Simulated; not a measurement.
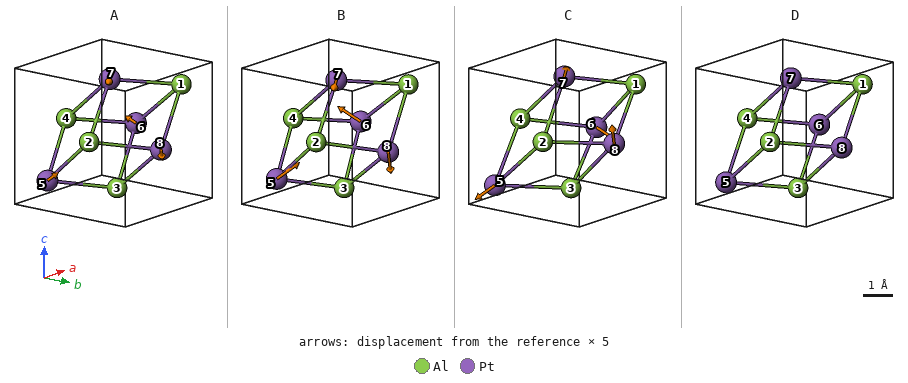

Energy scan for solid AlPt (P2_13), in which a normal mode at the zone centre is frozen in with the cell fixed, the amplitude being the largest displacement of an atom. The picture is a ball-and-stick view of the cell of the calculation, seen from a free direction. Orange arrows: displacements from the reference.

Computed with DFT PBEsol, scalar-relativistic, plane waves, PAW. Set-up: plane-wave cutoff 420 eV; k-point mesh 8 × 8 × 8; occupations gaussian; smearing width 0.15 eV; no spin polarisation. Energies (free energies at the smearing named) are counted from the relaxed crystal.

Question: Rank the frames from lowest to highest energy.

Answer: Lowest first: D (the amplitude 0.00 Å, 0 meV/cell), A (the amplitude −0.10 Å, 149 meV/cell), C (the amplitude 0.175 Å, 383 meV/cell), B (the amplitude −0.20 Å, 652 meV/cell). Over the whole scan: the harmonic wavenumber of the mode is 98 cm⁻¹, a stable vibration. Of the computed points the lowest is at the amplitude 0.00 Å, 0 meV/cell. At the ends of the scan the energy is 652 meV/cell (−0.20 Å) and 497 meV/cell (0.20 Å). The well is lopsided: at ±0.200 Å the energy is 1.3 times higher on the negative side. At the highest point the shortest interatomic distance is 2.47 Å, against 2.60 Å in the reference. The distortion keeps the space group P2_13.

Wall times, where recorded: PBEsol single point (10 runs, 8 atoms), 18 to 28 s each; PBEsol phonon run, 7.9 min. They ran on 2 threads of Arm Neoverse N1. Launch command: `dft run input.yaml --threads 2 --pin off --max-ram 5120MiB --backend cpu --events-out ev --progress --plain --runs-dir out`. The times give a sense of scale, and aren't a controlled comparison. The hosts were shared, so the times are rough. The program was a development build.
